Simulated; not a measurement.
# WO₃: an internal coordinate against the cell, part 2 of 3

A grid of calculations on WO3 (P4/nmm, No. 129; 8 atoms in the cell), to see where the energy is lowest and how it rises around there.

DFT PBEsol, scalar-relativistic, plane waves, PAW. Earlier steps stand in the parts before.

## 4. Relaxing cell and atoms

The input, input.yaml:

```yaml
crystal:
  lattice:
    - [5.3102824358, 0.0, 0.0]
    - [0.0, 5.3102824358, 0.0]
    - [0.0, 0.0, 3.9436539932]
  atoms:
    - { symbol: W, position: [0.5, 0.0, 0.9337127623] }
    - { symbol: W, position: [0.0, 0.5, 0.0662872377] }
    - { symbol: O, position: [0.25, 0.75, 0.0] }
    - { symbol: O, position: [0.75, 0.75, 0.0] }
    - { symbol: O, position: [0.75, 0.25, 0.0] }
    - { symbol: O, position: [0.25, 0.25, 0.0] }
    - { symbol: O, position: [0.5, 0.0, 0.4894097879] }
    - { symbol: O, position: [0.0, 0.5, 0.5105902121] }
basis:
  ecutwfc: 520.0
kpoints:
  mp_grid: { grid: [8, 8, 10] }
hamiltonian:
  xc: pbesol
  pseudopotentials: { kind: paw, paw: { folder: soft_1 } }
scf:
  occupations: { method: gaussian, width: 0.02 }
output:
  forces: true
  stress: true
  eigenvalues: true
  write_density: true
  write_potential: true
  elf: true
  volumetric_format: npy
relax:
  adjacent_minimum: "off"
  f_tol: 0.005
  max_steps: 80
  cell: { stress_tol: 0.05 }
```

Launch:

```sh
> dft run input.yaml --threads 2 --pin off --max-ram 4096MiB --backend cpu --events-out ev --progress --plain --runs-dir out
```

Output:

```text
Warning: <dir> the record states the generating functional pbe (its physics header spells it `PBE`), which answers neither for hamiltonian.xc's functional nor for the pbesol family's — results may be inconsistent (PPs are generated against a specific XC)
Warning: <dir> the record states the generating functional pbe (its physics header spells it `PBE`), which answers neither for hamiltonian.xc's functional nor for the pbesol family's — results may be inconsistent (PPs are generated against a specific XC)
Warning: RAYON_NUM_THREADS=2 ignored (pool sized by the plan → 2); use --threads N
Engine: dft, aarch64-unknown-linux-gnu
Pseudopotentials: kind: paw
Pseudopotential: W, paw, valence charge 14, recommended cutoff 420 eV (normal), <dir>
Pseudopotential: O, paw, valence charge 6, recommended cutoff 420 eV (normal), <dir>
Functional definition: PBEsol
  exchange = pbesol_x
  correlation = pbesol_c
Crystal: 8 atoms, lattice volume = 111.207 Å³
Basis set: ecut = 520 eV, 3011 PW (Γ), exchange–correlation on 80×80×60 points (8 copies of the dense FFT grid, shifted against one another)
Bands: 40, of which v1, the nominal top of the filled ones, is band 32 counted from 1 (31 counted from 0)
Symmetry: 16 space group operations
Space group: P4/nmm (ITA 129), of the structure as read, at distance tolerance 4.8e-5 Å
k-points: 90 of 640
Non-local potential: W, projectors of the file, l = 0: 3, l = 1: 2, l = 2: 2, l = 3: 1
Non-local potential: O, projectors of the file, l = 0: 2, l = 1: 2, l = 2: 1
PAW form: soft (Blöchl's): semilocal exchange-correlation on the pseudo side does not see the compensation charge
PAW frozen core: W, regenerated for the run's functional, and the local potential with it (the file was generated under x = pbe(κ = 0.804, μ = 0.2195149727645171), c = pbe(β = 0.06672455060314922))
PAW frozen core: O, regenerated for the run's functional, and the local potential with it (the file was generated under x = pbe(κ = 0.804, μ = 0.2195149727645171), c = pbe(β = 0.06672455060314922))
PAW one-centre angular grid: W, 590 points (default); XC on 64 Gauss nodes
PAW one-centre angular grid: O, 110 points (default); XC on 64 Gauss nodes
Initial density: superposition of atomic densities (chi_scale 0.1, normalization cell, long waves kept (reshape's long-wave potential 0.00 eV rms))
Initial wavefunctions: pseudopotential atomic-orbital guess
Functional: x = pbesol(κ = 0.804, μ = 0.12345679012345678), c = pbesol(β = 0.046)
SCF iter   1: F=—  HF=-23885.695169 eV  |F-HF|=—  |Δ(HF+E_count)|=         —  Δρ=1.16e-1  dr2=1.46e1  ethr=3.10e-3  ⟨swp⟩=5.9  Hψ=13101  notcnv=0
preconditioner: auto → Resta (q_TF=auto, 2.488 Å⁻¹)  ε∞=4.8  [insulator: Δε(μ)=2.530 eV  Ē_g=12.536 eV  σ=0.020 eV  W_gap=1.00  n_scr=30 (ndim 8)  ℏωp=24.4 eV  f_vac=0.113  D(μ)=0.00/eV (n_scr^D=0)  ε∞_Penn≈4.8]
SCF iter   2: F=—  HF=-23882.821450 eV  |F-HF|=—  |Δ(HF+E_count)|=    2.87e0  Δρ=5.14e-2  dr2=1.63e0  ethr=3.10e-3  ⟨swp⟩=3.0  Hψ=7579  notcnv=0  defer=166
SCF iter   3: F=—  HF=-23882.545770 eV  |F-HF|=—  |Δ(HF+E_count)|=   2.76e-1  Δρ=2.21e-2  dr2=3.40e-1  ethr=2.55e-3  ⟨swp⟩=2.5  Hψ=6037  notcnv=0  defer=169
SCF iter   4: F=—  HF=-23882.530815 eV  |F-HF|=—  |Δ(HF+E_count)|=   1.50e-2  Δρ=1.04e-2  dr2=1.17e-1  ethr=5.31e-4  ⟨swp⟩=2.0  Hψ=5951  notcnv=0  defer=168
SCF iter   5: F=—  HF=-23882.516326 eV  |F-HF|=—  |Δ(HF+E_count)|=   1.45e-2  Δρ=2.53e-3  dr2=1.18e-2  ethr=1.83e-4  ⟨swp⟩=2.1  Hψ=5480  notcnv=0  defer=169
SCF iter   6: F=—  HF=-23882.523992 eV  |F-HF|=—  |Δ(HF+E_count)|=   7.67e-3  Δρ=1.19e-3  dr2=2.25e-3  ethr=1.84e-5  ⟨swp⟩=2.0  Hψ=5996  notcnv=0  defer=167
SCF iter   7: F=—  HF=-23882.527083 eV  |F-HF|=—  |Δ(HF+E_count)|=   3.09e-3  Δρ=5.16e-4  dr2=3.87e-4  ethr=3.52e-6  ⟨swp⟩=2.0  Hψ=4978  notcnv=0  defer=167
SCF iter   8: F=—  HF=-23882.527556 eV  |F-HF|=—  |Δ(HF+E_count)|=   4.73e-4  Δρ=6.19e-5  dr2=4.02e-6  ethr=6.05e-7  ⟨swp⟩=2.3  Hψ=5754  notcnv=0  defer=167
SCF iter   9: F=—  HF=-23882.527570 eV  |F-HF|=—  |Δ(HF+E_count)|=   1.38e-5  Δρ=1.78e-5  dr2=3.93e-7  ethr=6.27e-9  ⟨swp⟩=2.6  Hψ=6041  notcnv=0  defer=167
SCF iter  10: F=-23882.527571 eV  HF=-23882.527571 eV  |F-HF|=1.89e-8  |Δ(HF+E_count)|=   1.14e-6  Δρ=3.29e-6  dr2=9.93e-9  ethr=1.56e-10  ⟨swp⟩=15.1  Hψ=26349  notcnv=0
SCF 1 converged in 10 iterations: F = -23882.527571 eV  dr2 = 9.93e-9
relax step   1: F+E_penalty+E_count = -23882.52757075 eV  Δ(F+E_penalty+E_count) = +0.000e0 eV  max|allowed force component| = 1.528e-2 eV/Å  Δτ_max = 0.0000 Å  P = +0.003 GPa  Ω = 111.207 Å³  (10 SCF iters, dr2 threshold 1.00e-7 eV, accepted)
Crystal: 8 atoms, lattice volume = 111.211 Å³
Initial density: handed on by an earlier stage of this run
Initial wavefunctions: those handed on with the density
iter 1 solved again at ethr=3.34e-8 eV; its pass at ethr=3.10e-3 eV (dr2=2.13e-5 eV) is discarded
SCF iter   1: F=—  HF=-23882.527793 eV  |F-HF|=—  |Δ(HF+E_count)|=         —  Δρ=2.35e-4  dr2=2.09e-5  ethr=3.34e-8  ⟨swp⟩=3.0  Hψ=17368  notcnv=0
preconditioner: auto → Resta (q_TF=auto, 2.488 Å⁻¹)  ε∞=5.5  [insulator: Δε(μ)=0.578 eV  Ē_g=11.441 eV  σ=0.020 eV  W_gap=1.00  n_scr=30 (ndim 8)  ℏωp=24.4 eV  f_vac=0.198  D(μ)=0.00/eV (n_scr^D=0)  ε∞_Penn≈5.5]
SCF iter   2: F=—  HF=-23882.527776 eV  |F-HF|=—  |Δ(HF+E_count)|=   1.66e-5  Δρ=1.27e-4  dr2=6.64e-6  ethr=3.27e-8  ⟨swp⟩=1.8  Hψ=4370  notcnv=0
SCF iter   3: F=—  HF=-23882.527776 eV  |F-HF|=—  |Δ(HF+E_count)|=   3.34e-7  Δρ=6.17e-5  dr2=3.43e-6  ethr=1.04e-8  ⟨swp⟩=2.1  Hψ=5414  notcnv=0
SCF iter   4: F=-23882.527776 eV  HF=-23882.527776 eV  |F-HF|=4.41e-8  |Δ(HF+E_count)|=   5.75e-7  Δρ=8.97e-6  dr2=7.70e-8  ethr=3.40e-10  ⟨swp⟩=7.3  Hψ=24872  notcnv=0
SCF 2 converged in 4 iterations: F = -23882.527776 eV  dr2 = 7.70e-8
relax step   2: F+E_penalty+E_count = -23882.52777571 eV  Δ(F+E_penalty+E_count) = -2.050e-4 eV  max|allowed force component| = 3.681e-2 eV/Å  Δτ_max = 0.0018 Å  P = +0.007 GPa  Ω = 111.211 Å³  energy of the carried Pulay correction = -3.965e-7 eV  (4 SCF iters, dr2 threshold 2.17e-7 eV, accepted)
Crystal: 8 atoms, lattice volume = 111.181 Å³
iter 1 solved again at ethr=7.28e-8 eV; its pass at ethr=3.10e-3 eV (dr2=4.66e-5 eV) is discarded
SCF iter   1: F=—  HF=-23882.527958 eV  |F-HF|=—  |Δ(HF+E_count)|=         —  Δρ=2.89e-4  dr2=4.05e-5  ethr=7.28e-8  ⟨swp⟩=3.0  Hψ=17711  notcnv=0
preconditioner: auto → Resta (q_TF=auto, 2.488 Å⁻¹)  ε∞=5.5  [insulator: Δε(μ)=0.578 eV  Ē_g=11.440 eV  σ=0.020 eV  W_gap=1.00  n_scr=30 (ndim 8)  ℏωp=24.4 eV  f_vac=0.197  D(μ)=0.00/eV (n_scr^D=0)  ε∞_Penn≈5.5]
SCF iter   2: F=—  HF=-23882.527942 eV  |F-HF|=—  |Δ(HF+E_count)|=   1.63e-5  Δρ=1.53e-4  dr2=9.32e-6  ethr=6.33e-8  ⟨swp⟩=2.0  Hψ=5445  notcnv=0
SCF iter   3: F=—  HF=-23882.527942 eV  |F-HF|=—  |Δ(HF+E_count)|=   4.97e-9  Δρ=7.75e-5  dr2=2.41e-6  ethr=1.46e-8  ⟨swp⟩=2.0  Hψ=5274  notcnv=0
SCF iter   4: F=—  HF=-23882.527943 eV  |F-HF|=—  |Δ(HF+E_count)|=   5.22e-7  Δρ=8.78e-6  dr2=1.00e-7  ethr=3.76e-9  ⟨swp⟩=2.6  Hψ=5864  notcnv=0
SCF iter   5: F=-23882.527943 eV  HF=-23882.527943 eV  |F-HF|=7.56e-9  |Δ(HF+E_count)|=   6.71e-8  Δρ=4.28e-6  dr2=2.06e-8  ethr=1.32e-10  ⟨swp⟩=8.2  Hψ=21607  notcnv=0
SCF 3 converged in 5 iterations: F = -23882.527943 eV  dr2 = 2.06e-8
relax step   3: F+E_penalty+E_count = -23882.52794262 eV  Δ(F+E_penalty+E_count) = -1.669e-4 eV  max|allowed force component| = 3.269e-2 eV/Å  Δτ_max = 0.0025 Å  P = -0.006 GPa  Ω = 111.181 Å³  energy of the carried Pulay correction = +3.002e-6 eV  (5 SCF iters, dr2 threshold 8.47e-8 eV, accepted)
[... 10 lines left out ...]
relax step   4: F+E_penalty+E_count = -23882.52782789 eV  Δ(F+E_penalty+E_count) = +1.147e-4 eV  max|allowed force component| = 4.104e-2 eV/Å  Δτ_max = 0.0034 Å  P = -0.144 GPa  Ω = 111.255 Å³  energy of the carried Pulay correction = -5.294e-6 eV  (6 SCF iters, dr2 threshold 6.68e-8 eV, rejected (line search))
[... 13 lines left out ...]
relax step   5: F+E_penalty+E_count = -23882.52800194 eV  Δ(F+E_penalty+E_count) = -5.932e-5 eV  max|allowed force component| = 6.332e-3 eV/Å  Δτ_max = 0.0013 Å  P = -0.000 GPa  Ω = 111.143 Å³  energy of the carried Pulay correction = +7.185e-6 eV  (8 SCF iters, accepted)
[... 9 lines left out ...]
relax step   6: F+E_penalty+E_count = -23882.52800861 eV  Δ(F+E_penalty+E_count) = -6.668e-6 eV  max|allowed force component| = 1.249e-3 eV/Å  Δτ_max = 0.0004 Å  P = -0.010 GPa  Ω = 111.129 Å³  energy of the carried Pulay correction = +8.749e-6 eV  (5 SCF iters, dr2 threshold 2.51e-9 eV, accepted)
Initial wavefunctions: pseudopotential atomic-orbital guess (no wavefunctions were taken with the density)
iter 1 solved again at ethr=7.17e-8 eV; its pass at ethr=3.10e-3 eV (dr2=4.59e-5 eV) is discarded
SCF iter   1: F=—  HF=-23882.528007 eV  |F-HF|=—  |Δ(HF+E_count)|=         —  Δρ=1.11e-5  dr2=8.84e-9  ethr=7.17e-8  ⟨swp⟩=3.2  Hψ=24641  notcnv=0
eigensolver tolerance schedule: the retry pair's looser diagonalisation over-reported the residual by 5189.93 of it (diagonalisation noise at 0.14 of the residual, at the tolerance the schedule requests for it); recorded, not acted on — ethr = c·dr2/N_el stays at c = 1.0e-1
preconditioner: auto → Resta (q_TF=auto, 2.489 Å⁻¹)  ε∞=5.6  [insulator: Δε(μ)=0.579 eV  Ē_g=11.437 eV  σ=0.020 eV  W_gap=1.00  n_scr=30 (ndim 8)  ℏωp=24.4 eV  f_vac=0.197  D(μ)=0.00/eV (n_scr^D=0)  ε∞_Penn≈5.6]
SCF iter   2: F=—  HF=-23882.527995 eV  |F-HF|=—  |Δ(HF+E_count)|=   1.24e-5  Δρ=5.83e-6  dr2=4.27e-9  ethr=1.38e-11  ⟨swp⟩=3.1  Hψ=8618  notcnv=0
SCF iter   3: F=—  HF=-23882.527995 eV  |F-HF|=—  |Δ(HF+E_count)|=   7.62e-7  Δρ=3.85e-6  dr2=6.40e-10  ethr=6.68e-12  ⟨swp⟩=2.5  Hψ=5068  notcnv=0
SCF iter   4: F=-23882.527996 eV  HF=-23882.527996 eV  |F-HF|=4.93e-8  |Δ(HF+E_count)|=   6.35e-7  Δρ=1.05e-6  dr2=7.33e-11  ethr=1.00e-12  ⟨swp⟩=5.0  Hψ=18151  notcnv=0
SCF 7 converged in 4 iterations: F = -23882.527996 eV  dr2 = 7.33e-11
relax step   7: F+E_penalty+E_count = -23882.52799602 eV  Δ(F+E_penalty+E_count) = +1.259e-5 eV  max|allowed force component| = 1.234e-3 eV/Å  Δτ_max = 0.0000 Å  P = -0.010 GPa  Ω = 111.129 Å³  stress off target by 1.21e-2 GPa  SCF on the basis re-selected at this cell (its energy is not comparable with the rows above)  (4 SCF iters)
basis re-selected at this cell: Δ(F+E_penalty+E_count) = +1.259e-5 eV, ΔP = +0.000 GPa vs the last step (what re-selecting the basis moved, of the pressure what is left beyond the Pulay correction that the steps carried, after the strain that the cell walked since its last selection, with what the two solves' SCF thresholds leave and, on support functions, any second-order correction that the steps lacked; it is no measure of the basis error at this ecutwfc). This SCF's stress stands 1.21e-2 GPa from its target on what of the cell is left free (relax.cell.stress_tol is 5.00e-2 GPa) and its largest allowed force component is 1.23e-3 eV/Å (relax.f_tol is 5.00e-3 eV/Å): within both
SCF converged after 4 iterations
Free energy (F): -23882.527996 eV
Harris-Foulkes:  -23882.527996 eV  (|F-HF|=4.93e-8)
Internal energy: -23882.527996 eV  (E = F + TS)
E sigma→0 (E₀):  -23882.527996 eV
Fermi energy:    6.208162 eV
--- Per-component energies (eV) ---
  E_band       = -714.988203
  E_kinetic    = 1833.800366
  E_local      = -5335.097945  (includes V_loc(G=0)·N_el)
  E_nonlocal   = 272.595160
  E_hartree    = 2047.820893
  E_xc         = -946.962720
  E_vxc        = -994.232317  (∫ρ·V_xc dr)
  E_paw        = -17843.683260  (= ΣΔE_a)
  E_vpaw       = -587.696402  (= ΣTr[D̂ρ^β])
  E_aug_tail   = 0.001385  (compensation charges beyond the density's cutoff)
  E_ewald      = -3911.657318
  E_core_change = 0.655443  (= ΣΔE_core)
  E_smearing   = -0.000000  (= −TS)
  E_closure    = 0.000000  (closes the sum)
  Σ components = -23882.527996   (vs F -23882.527996, Δ=0.00e0)
--- Forces (eV/Å), atoms counted from 1 ---
  atom   1  W      0.00000000     0.00000000    -0.00006401
  atom   2  W      0.00000000     0.00000000     0.00006401
  atom   3  O      0.00000000    -0.00000000     0.00000000
  atom   4  O      0.00000000    -0.00000000     0.00000000
  atom   5  O      0.00000000     0.00000000    -0.00000000
  atom   6  O      0.00000000     0.00000000    -0.00000000
  atom   7  O      0.00000000     0.00000000     0.00123424
  atom   8  O      0.00000000     0.00000000    -0.00123424
  max |Σ_I F_I| component: 2.17e-19 eV/Å
--- Stress (GPa, compression-positive) ---
       -0.012061       0.000000       0.000000
        0.000000      -0.012061       0.000000
        0.000000       0.000000      -0.004697
  P = ⅓ Tr σ = -0.0096 GPa (-0.096 kbar)
--- Band table (eV; the first three rows and the last of 90) ---
  k-point 0: bands = ["-68.7468", "-68.7461", "-33.0793", "-33.0740", "-33.0401", "-33.0401", "-32.9715", "-32.9715", "-12.5281", "-11.7533", "-11.6967", "-11.5537", "-10.4755", "-10.4755", "-1.2866", "-0.9863", "0.2393", "1.8351", "1.8351", "2.6302", "2.9735", "2.9735", "3.2025", "3.2025", "3.3766", "4.3214", "4.3214", "4.4397", "4.6830", "4.7679", "4.7679", "5.9107", "6.4974", "7.3895", "7.3895", "10.8268", "10.8268", "10.8445", "11.3558", "11.4830"]
  k-point 1: bands = ["-68.7468", "-68.7461", "-33.0837", "-33.0783", "-33.0398", "-33.0398", "-32.9712", "-32.9712", "-12.4919", "-11.6951", "-11.6617", "-11.4971", "-10.4736", "-10.4736", "-1.2863", "-0.9863", "0.2470", "1.5848", "1.5848", "2.2661", "2.9250", "2.9304", "2.9304", "3.2993", "3.2993", "4.2498", "4.3936", "4.3936", "4.6604", "4.7667", "4.7667", "5.9115", "6.4991", "7.6574", "7.6574", "10.8676", "10.8676", "11.3328", "11.3552", "11.4829"]
  k-point 2: bands = ["-68.7469", "-68.7462", "-33.0952", "-33.0896", "-33.0391", "-33.0391", "-32.9706", "-32.9706", "-12.4106", "-11.6911", "-11.4113", "-11.3228", "-10.4688", "-10.4688", "-1.2856", "-0.9867", "0.2674", "1.1244", "1.1244", "1.3485", "1.8351", "2.8197", "2.8197", "3.2612", "3.2612", "3.9746", "4.6019", "4.7193", "4.7193", "4.7919", "4.7919", "5.9134", "6.5034", "8.2946", "8.2946", "10.9964", "10.9964", "11.3536", "11.4826", "12.2266"]
  k-point 89: bands = ["-68.7466", "-68.7466", "-33.1220", "-33.1220", "-33.0419", "-33.0419", "-32.9648", "-32.9648", "-11.9518", "-11.9518", "-10.6652", "-10.6652", "-10.4976", "-10.4976", "-1.1644", "-1.1644", "-0.6729", "-0.6729", "0.2910", "0.2910", "2.3046", "2.3046", "2.4118", "2.4118", "3.5425", "3.5425", "3.8933", "3.8933", "4.0638", "4.0638", "5.6036", "5.6036", "9.8125", "9.8125", "9.9961", "9.9961", "11.5322", "11.5322", "12.7731", "12.7731"]
--- Relaxed structure (6 steps of the walk, 5 accepted, 1 SCFs on fresh bases) ---
  F+E_penalty+E_count = -23882.52799602 eV   max|allowed force component| = 1.234e-3 eV/Å   (the final SCF, on the basis selected at the relaxed cell)
  cell:  # Å, volume = 111.1293 Å³
    - [5.314721641330733, 1.4953607053992175e-35, 0.0]
    - [1.4953607053992175e-35, 5.314721641330733, 0.0]
    - [0.0, 0.0, 3.934298861472402]
  atoms:
    - { symbol: W, position: [0.5, -6.995036880818612e-37, 0.935262868017076] }
    - { symbol: W, position: [-5.268413853274777e-36, 0.5, 0.06473713198292384] }
    - { symbol: O, position: [0.25, 0.7499999999999999, -7.630653052458201e-36] }
    - { symbol: O, position: [0.7499999999999999, 0.7499999999999999, 0.0] }
    - { symbol: O, position: [0.7499999999999999, 0.25, 0.0] }
    - { symbol: O, position: [0.25, 0.25, -1.5261306104916403e-36] }
    - { symbol: O, position: [0.5, -2.364145376175404e-36, 0.48954444425446103] }
    - { symbol: O, position: [4.648600458771861e-36, 0.5, 0.5104555557455388] }
```

Run time: 3.7 min. Hardware: 2 threads of Arm Neoverse N1, shared host; peak memory 0.67 GiB.

The steps of the relaxation:

| step | energy from step 1 (eV/cell) | largest force component (eV/Å) | pressure (GPa) | volume (Å³) |
| --- | --- | --- | --- | --- |
| 1 | 0.0000 | 0.0153 | 0.00 | 111.21 |
| 2 | -0.0002 | 0.0368 | 0.01 | 111.21 |
| 3 | -0.0004 | 0.0327 | -0.01 | 111.18 |
| 4 | -0.0003 | 0.0410 | -0.14 | 111.25 |
| 5 | -0.0004 | 0.0063 | 0.00 | 111.14 |
| 6 | -0.0004 | 0.0012 | -0.01 | 111.13 |
| 7 | -0.0004 | 0.0012 | -0.01 | 111.13 |

Step 1 is the start. Step 7 repeats the geometry before it on a plane-wave basis chosen anew for that cell, so its energy need not be comparable with the rows above. Step 4 was tried and not accepted.

|  | before | after | change |
| --- | --- | --- | --- |
| a (Å) | 5.310 | 5.315 | +0.1 % |
| b (Å) | 5.310 | 5.315 | +0.1 % |
| c (Å) | 3.944 | 3.934 | -0.2 % |
| volume (Å³/atom) | 13.90 | 13.89 | -0.1 % |
| shortest distance (Å) | 1.752 | 1.754 | +0.1 % |
| space group (0.01 Å) | P4/nmm | P4/nmm | same |

The run keeps the 16 symmetry operations of the start, so it could not have lowered the symmetry.

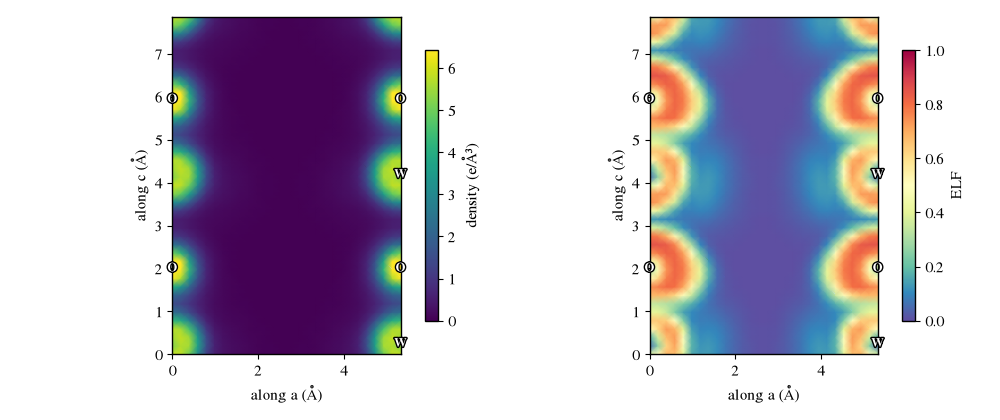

Density (left) and ELF (right) in a lattice plane of the grid's cell (edges 5.31 and 3.93 Å, at 0.500 of the third edge), which holds W and O. Only atoms in the plane are labelled; the density scale stops at 6.43 e/Å³. Both are smooth fields of the valence electrons: close to the nuclei they are not physical.

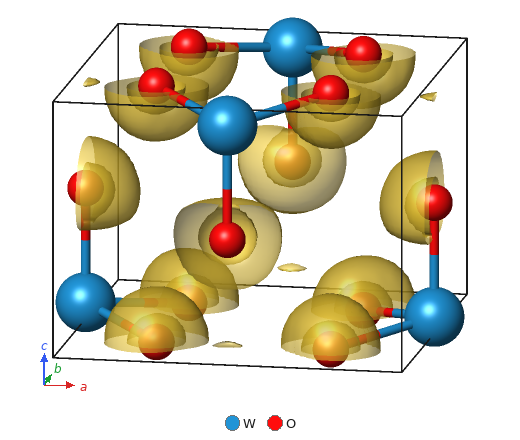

Surface of ELF = 0.76, drawn in one cell.

The highest ELF values outside the cores: 0.85 in the shell around O, 0.6 Å from O; 0.82 beside O, off the lines to its neighbours, 0.6 Å from O.

## 5. The zero of the map

The input, input.yaml:

```yaml
crystal:
  lattice:
    - [5.3147216413, 0.0, 0.0]
    - [0.0, 5.3147216413, 0.0]
    - [0.0, 0.0, 3.9342988615]
  atoms:
    - { symbol: W, position: [0.5, 0.0, 0.935262868] }
    - { symbol: W, position: [0.0, 0.5, 0.064737132] }
    - { symbol: O, position: [0.25, 0.75, 0.0] }
    - { symbol: O, position: [0.75, 0.75, 0.0] }
    - { symbol: O, position: [0.75, 0.25, 0.0] }
    - { symbol: O, position: [0.25, 0.25, 0.0] }
    - { symbol: O, position: [0.5, 0.0, 0.4895444443] }
    - { symbol: O, position: [0.0, 0.5, 0.5104555557] }
basis:
  ecutwfc: 520.0
kpoints:
  mp_grid: { grid: [6, 6, 8] }
hamiltonian:
  xc: pbesol
  pseudopotentials: { kind: paw, paw: { folder: soft_1 } }
scf:
  occupations: { method: gaussian, width: 0.05 }
output:
  forces: true
  stress: true
  eigenvalues: true
```

Launch:

```sh
> dft run input.yaml --threads 2 --pin off --max-ram 4096MiB --backend cpu --events-out ev --progress --plain --runs-dir out
```

Output, shortened:

```text
Warning: <dir> the record states the generating functional pbe (its physics header spells it `PBE`), which answers neither for hamiltonian.xc's functional nor for the pbesol family's — results may be inconsistent (PPs are generated against a specific XC)
[...]
Warning: RAYON_NUM_THREADS=2 ignored (pool sized by the plan → 2); use --threads N
[...]
[... 4 set-up lines as earlier in the session ...]
[...]
  atom   2  W      0.00000000     0.00000000     0.00010984
  atom   3  O      0.00000000     0.00000000     0.00000000
  atom   4  O      0.00000000     0.00000000     0.00000000
  atom   5  O      0.00000000    -0.00000000     0.00000000
  atom   6  O      0.00000000     0.00000000     0.00000000
  atom   7  O      0.00000000     0.00000000     0.00146899
  atom   8  O      0.00000000     0.00000000    -0.00146899
[...]
--- Stress (GPa, compression-positive) ---
       -0.012060       0.000000       0.000000
        0.000000      -0.012060       0.000000
        0.000000       0.000000      -0.004147
  P = ⅓ Tr σ = -0.0094 GPa (-0.094 kbar)
--- Band table (eV; the first three rows and the last of 50) ---
[...]
```

Wall time 18 s (2 threads of Arm Neoverse N1, shared host); peak memory 0.51 GiB.

## 6. Setting up the map

Atoms count from 1 in the order of the input.

The energy is mapped over a free internal coordinate and the cell.

First coordinate, shift of W1 along [0 0 1], its symmetry partners moved as symmetry demands (measured in the relaxed cell): 7 values from −0.15 Å. Second coordinate, c/a of the conventional cell at fixed volume: 7 values from 0.644 to 0.837.

Nothing else is relaxed (all other coordinates fixed). Energies count from the relaxed crystal. Points are written as (first, second).

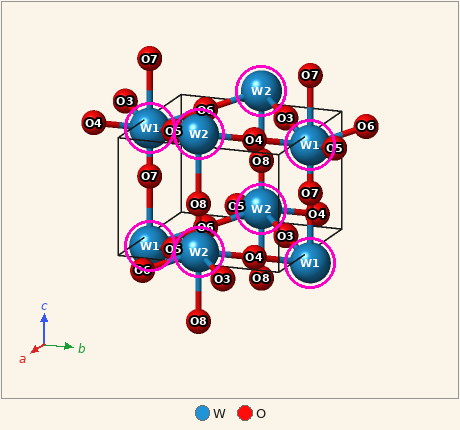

The geometry at (−0.15 Å, 0.708). Rings mark the moved atoms.

Of the runs on the grid, 8 are shown in the steps below; the others differ only in the two coordinates.

(Part 2 of 3 ends here.)
